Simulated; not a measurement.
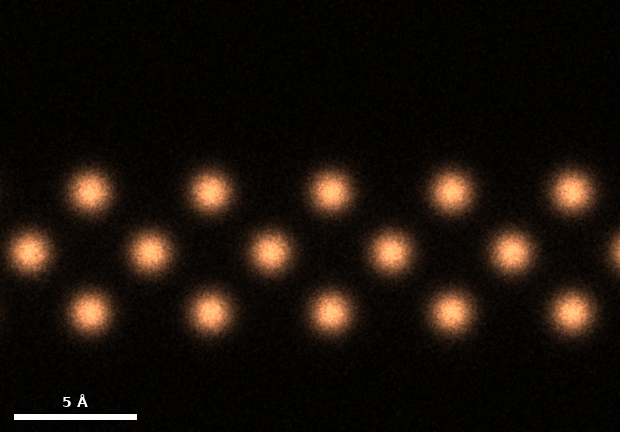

Cross-section of a slab, seen along a direction in its plane, the normal pointing up. Simulated incoherent Z contrast: every atom adds Z^1.7 spread by a probe of 1.20 Å full width; channelling and multiple scattering are left out. The probe carries 15 % of its weight in a tail 2.5 times as wide. Shot noise was added. Model: the end point of a relaxation in a fixed cell under constraints with DFT PBE+D3(BJ), scalar-relativistic, plane waves, PAW. The model holds Ba.

**How many atomic planes does the slab have, and what do they hold from top to bottom?**

3 planes (atoms within 0.35 Å in height count as one plane):

| plane | content | depth below the top plane (Å) |
| --- | --- | --- |
| 1 | Ba | 0.0 |
| 2 | Ba | 2.5 |
| 3 | Ba | 4.9 |

**How thick is it, and how does it end on either side?**

The outermost planes are 4.9 Å apart. The upper face ends in Ba and the lower in Ba, so the sequence of planes is the same from both sides.

The model is a (100) slab of Ba (Im-3m).

Cost: a run of the PBE+D3(BJ) relaxation behind this (3 atoms in its input) took 22 s (wall time) on one thread of Arm Neoverse V2, with a peak memory of 0.52 GiB. The host was shared, so the time is rough. The program was a development build.
